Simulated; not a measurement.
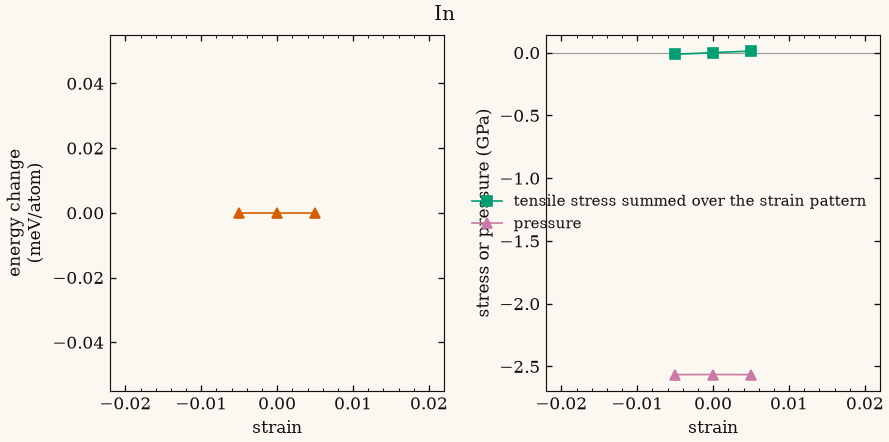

Plotted: energy change, tensile stress summed over the strain pattern and pressure against strain for In, space group I4/mmm (No. 139).

The given structure:
```yaml
crystal:
  lattice:
    - [-1.62615, 1.62615, 2.47395]
    - [1.62615, -1.62615, 2.47395]
    - [1.62615, 1.62615, -2.47395]
  atoms:
    - { symbol: In, position: [0.00000, 0.00000, 0.00000] }
```

Method: homogeneous strain of a crystal along one Voigt pattern with engineering shear, fractional coordinates fixed, by plane-wave density functional theory with PAW datasets, free energies less that of the undisturbed cell, pressure positive in compression; scalar-relativistic. Level: LDA, no spin polarisation.

```
       setting                                                          value
   wave cutoff                                                         420 eV
        k mesh                                                       20×20×20
   occupations                                                       Gaussian
smearing width                                                        0.15 eV
       k shift                                         (0, 0, 0) (mesh steps)
         start                                                       as given
strain pattern  (0, 0, 0, 0, 0, 1) (xx yy zz yz xz xy with engineering shear)
```

The points at strain −0.015, −0.005, 0.01 and 0.02 follow from computed ones by symmetry.

The points at strain −0.0200, −0.0150, −0.0100, 0.0100, 0.0125, 0.0150, 0.0175 and 0.0200 are left out of the plot. What values does the calculation give there?

```json
{"strain": "-0.0200", "energy change (meV/atom)": "0.03", "tensile stress summed over the strain pattern (GPa)": "-0.040", "pressure (GPa)": "-2.579"}
{"strain": "-0.0150", "energy change (meV/atom)": "0.02", "tensile stress summed over the strain pattern (GPa)": "-0.033", "pressure (GPa)": "-2.572"}
{"strain": "-0.0100", "energy change (meV/atom)": "0.01", "tensile stress summed over the strain pattern (GPa)": "-0.024", "pressure (GPa)": "-2.568"}
{"strain": "0.0100", "energy change (meV/atom)": "0.01", "tensile stress summed over the strain pattern (GPa)": "0.024", "pressure (GPa)": "-2.568"}
{"strain": "0.0125", "energy change (meV/atom)": "0.02", "tensile stress summed over the strain pattern (GPa)": "0.029", "pressure (GPa)": "-2.570"}
{"strain": "0.0150", "energy change (meV/atom)": "0.02", "tensile stress summed over the strain pattern (GPa)": "0.033", "pressure (GPa)": "-2.572"}
{"strain": "0.0175", "energy change (meV/atom)": "0.03", "tensile stress summed over the strain pattern (GPa)": "0.037", "pressure (GPa)": "-2.575"}
{"strain": "0.0200", "energy change (meV/atom)": "0.03", "tensile stress summed over the strain pattern (GPa)": "0.040", "pressure (GPa)": "-2.579"}
```

Limits of the calculation: reference crystal is not relaxed.

Time and hardware: 7 of the runs behind this (LDA single point) needed 6.9 to 13 s of wall time each (median 12 s), on one thread (processor not recorded). The program was a development build.
